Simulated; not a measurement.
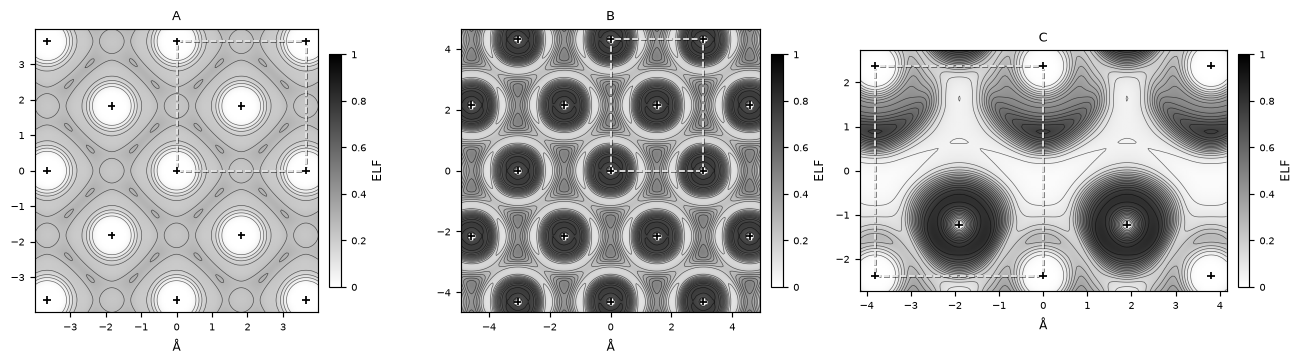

The ELF of 3 systems, each on a plane through atoms (crosses mark nuclei in the plane).

These are results of Kohn-Sham DFT of a periodic cell, PBEsol, built-in PAW, not measurements.

System 1: Zn, the (001) plane of the conventional cell. Space group Fm-3m; a cell that goes back to a database of computed crystals (as listed there, or changed since), not necessarily the ambient phase; computed pressure about 20 GPa in this cell.

System 2: SnO, the (010) plane of the conventional cell. Space group P4/nmm; a cell that goes back to a database of computed crystals (as listed there, or changed since), not necessarily the ambient phase.

```cif
data_structure
_symmetry_space_group_name_H-M 'P 1'
_symmetry_Int_Tables_number 1
_cell_length_a 3.8058
_cell_length_b 3.8058
_cell_length_c 4.7517
_cell_angle_alpha 90.000
_cell_angle_beta 90.000
_cell_angle_gamma 90.000
_cell_volume 68.82
loop_
_atom_site_label
_atom_site_type_symbol
_atom_site_fract_x
_atom_site_fract_y
_atom_site_fract_z
_atom_site_occupancy
Sn1 Sn 0.50000 0.00000 0.75756 1
Sn2 Sn 0.00000 0.50000 0.24244 1
O1 O 0.00000 0.00000 0.00000 1
O2 O 0.50000 0.50000 0.00000 1
```

System 3: V, the (011̄) plane of the conventional cell. Space group Im-3m; computed pressure about −15 GPa in this cell; the program warned that a starting moment wasn't kept; spin-polarised, but the moments vanished.

```
V
1.0
     3.04876    0.00000    0.00000
     0.00000    3.04876    0.00000
     0.00000    0.00000    3.04876
V
2
Direct
  0.00000 0.00000 0.00000
  0.50000 0.50000 0.50000
```

Which map belongs to which system?

Answer. Panel A is system 1, Zn: the plane holds Zn. Zn–Zn (2.58 Å): the ELF is about 0.30 at the midpoint (no localised pair shows between them). Panel B is system 3, V: the plane holds V. V–V (2.64 Å): the ELF is about 0.25 at the midpoint: no localised pair shows between them. Panel C is system 2, SnO: the plane holds Sn and O. Sn–O (2.22 Å): the ELF peaks at about 0.85 in the valence shell of O, 0.6 Å from its nucleus, and is about 0.20 at the midpoint (no shared electron pair shows on this line).

Wall time of the runs: PBEsol single point, 2.8 s on one thread of Intel Xeon at 2.3 GHz; PBEsol cell relaxation (2 runs), 4.1 to 15 s each on 2 threads of AMD EPYC 7R43 (Zen 3). Launch command of the longest: `dft run input.yaml --threads 2 --pin off --max-ram 5632MiB --backend cpu --events-out ev --progress --plain --runs-dir out`. Each time covers all that its run computed. The hosts were shared, and the program was a development build.
